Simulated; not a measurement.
A series of calculations on TiPd3

**1. Vibrations**

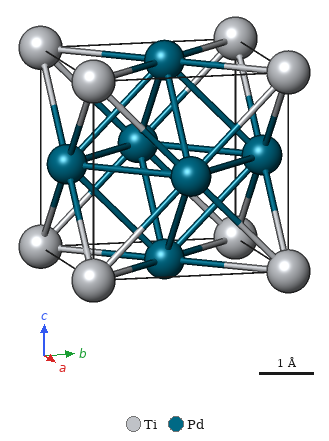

Phonons of solid TiPd3 relaxed at 8 GPa, space group Pm-3m (No. 221), at the zone centre. A ball-and-stick model of the cell of the calculation, seen slightly off an axis.

Computed with DFT LDA, scalar-relativistic, plane waves, PAW. (plane-wave cutoff 420 eV; k-point mesh 12 × 12 × 12; occupations fermi dirac; smearing width 0.15 eV; target pressure 8 GPa; no spin polarisation)

The frequencies depend somewhat on the k-mesh and the smearing.

### Give the spectrum at this point.

The calculation's cell holds 4 atoms, so there are 9 optical modes, in 3 levels. The optical modes span T₂u + 2T₁u. No level is unstable.

| level | symmetry | frequency (cm⁻¹) | activity |
| --- | --- | --- | --- |
| 1 | T₂u | 157 | silent |
| 2 | T₁u | 176 | infrared-active |
| 3 | T₁u | 243 | infrared-active |

The crystal is a metal, so free carriers screen the infrared response.

The modes drawn as arrows (one member of each degenerate set):

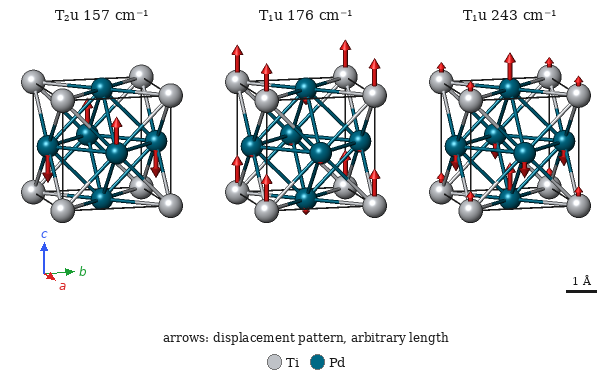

**2. Softest mode**

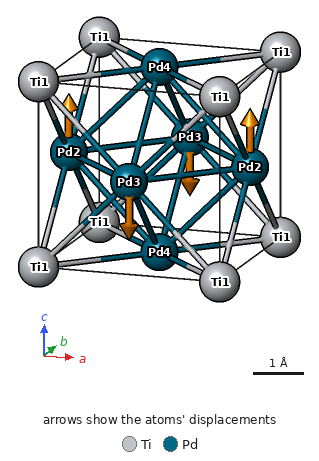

The lowest optical mode of crystalline TiPd3, space group Pm-3m (No. 221), at the zone centre. Displacements are drawn as orange arrows; their common scale and sign are arbitrary. The picture is a ball-and-stick view of the cell of the calculation, seen slightly off an axis.

Computed with DFT LDA, scalar-relativistic, plane waves, PAW.

The input:
```yaml
crystal:
  lattice:
    - [3.8340184224, 0.0, 0.0]
    - [0.0, 3.8340184224, 0.0]
    - [0.0, 0.0, 3.8340184224]
  atoms:
    - { symbol: Ti, position: [0.0, 0.0, 0.0] }
    - { symbol: Pd, position: [0.0, 0.5, 0.5] }
    - { symbol: Pd, position: [0.5, 0.0, 0.5] }
    - { symbol: Pd, position: [0.5, 0.5, 0.0] }
basis:
  ecutwfc: 420
kpoints:
  mp_grid: { grid: [12, 12, 12] }
hamiltonian:
  xc: lda
scf:
  occupations: { method: fermi_dirac, width: 0.15 }
output:
  eigenvalues: true
phonons:
  method: dfpt
  eigenvectors: true
```

Launched with:
```bash
dft run input.yaml --threads 1 --pin off --max-ram 3072MiB --backend cpu --events-out ev --progress --plain --runs-dir out
```

The frequencies depend somewhat on the k-mesh and the smearing.

Question: Is this crystal at a minimum with respect to the drawn distortion?

Answer: Yes: this softest mode has a real frequency, and so have all others here. That speaks for this wave vector alone: the rest of the zone wasn't checked in this run. This is the T₂u mode (triply degenerate; one member of the set is drawn) at 146 cm⁻¹, the lowest optical level, silent by symmetry (neither infrared- nor Raman-active). The Ti atoms stay at rest; all motion is along c; atoms of one kind move against one another, with no net shift of their sublattice.

**3. Softest mode**

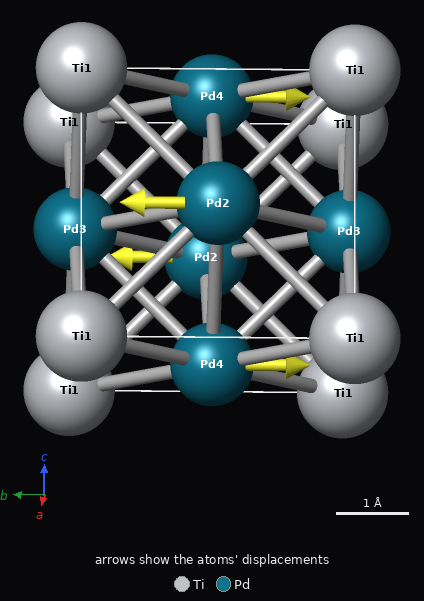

The lowest optical mode of crystalline TiPd3 at 0.98 times its rest volume, space group Pm-3m (No. 221), at the zone centre. Displacements are drawn as yellow arrows; their common scale and sign are arbitrary. Style: ball-and-stick. Shown: the cell of the calculation, from a free direction.

Method: DFT LDA, scalar-relativistic, plane waves, PAW. Settings: plane-wave cutoff 420 eV; k-point mesh 12 × 12 × 12; occupations fermi dirac; smearing width 0.15 eV; no spin polarisation.

The frequencies depend somewhat on the k-mesh and the smearing.

Is the structure stable against all modes at this point?

Answer. Yes: this softest mode has a real frequency, and so have all others here. That speaks for this wave vector alone: the rest of the zone wasn't checked in this run. This is the T₂u mode (triply degenerate; one member of the set is drawn) at 18.9 meV, the lowest optical level, silent by symmetry (neither infrared- nor Raman-active). The Ti atoms stay at rest; all motion is along b; atoms of one kind move against one another, with no net shift of their sublattice.

Run times: 3 timed runs behind this (LDA phonon) needed 6 to 7.2 min of wall time each, on one thread of Arm Neoverse V2. The hosts were shared, so the times are rough. The program was a development build.
